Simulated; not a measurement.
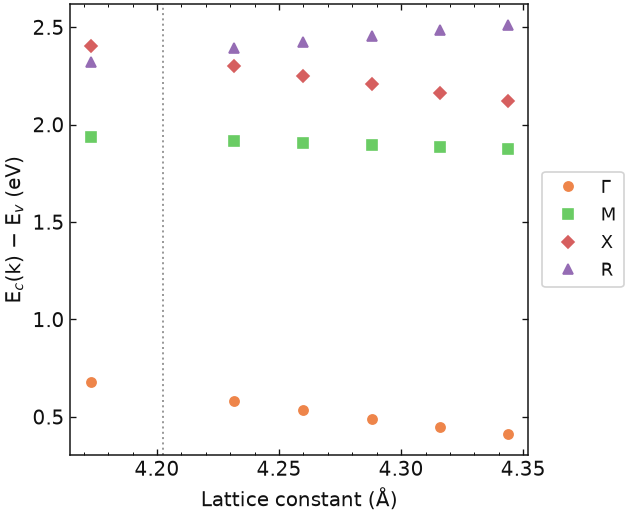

Lowest conduction level at each named k point, counted from the valence-band top at Γ. One run is left out (dotted line).

System: Cu2O, space group Pn-3m (No. 224), 6 atoms in the cell. The cell is scaled at fixed shape and fractional positions. PBE, built-in PAW, no spin polarisation, no spin-orbit coupling, 6×6×6 k mesh, 420 eV cutoff, Fermi-Dirac smearing of 0.05 eV.

| cell | Γ (eV) | M (eV) | X (eV) | R (eV) |
| --- | --- | --- | --- | --- |
| a = 4.173 Å | 0.68 | 1.93 | 2.40 | 2.32 |
| a = 4.231 Å | 0.58 | 1.91 | 2.30 | 2.39 |
| a = 4.260 Å | 0.53 | 1.90 | 2.25 | 2.42 |
| a = 4.288 Å | 0.49 | 1.90 | 2.21 | 2.46 |
| a = 4.316 Å | 0.45 | 1.89 | 2.16 | 2.48 |
| a = 4.344 Å | 0.41 | 1.88 | 2.12 | 2.51 |

What does the missing run, at a = 4.202 Å, give?

Fits through the other points against the logarithm of the volume give 0.63 eV at Γ, 1.92 eV at M, 2.35 eV at X and 2.36 eV at R (straight lines). The run itself gives 0.63, 1.93, 2.35 and 2.36 eV, within 0.01 eV of the estimates.

LDA, GGA and most meta-GGA functionals understate gaps.

Time and hardware: 7 timed runs behind this (PBE single point; inputs of 6 atoms) took 2.8 to 3.9 s of wall time each (median 3.1 s), on one thread of Intel Xeon at 2.3 GHz. The hosts were shared, so the times are rough. The program was a development build.
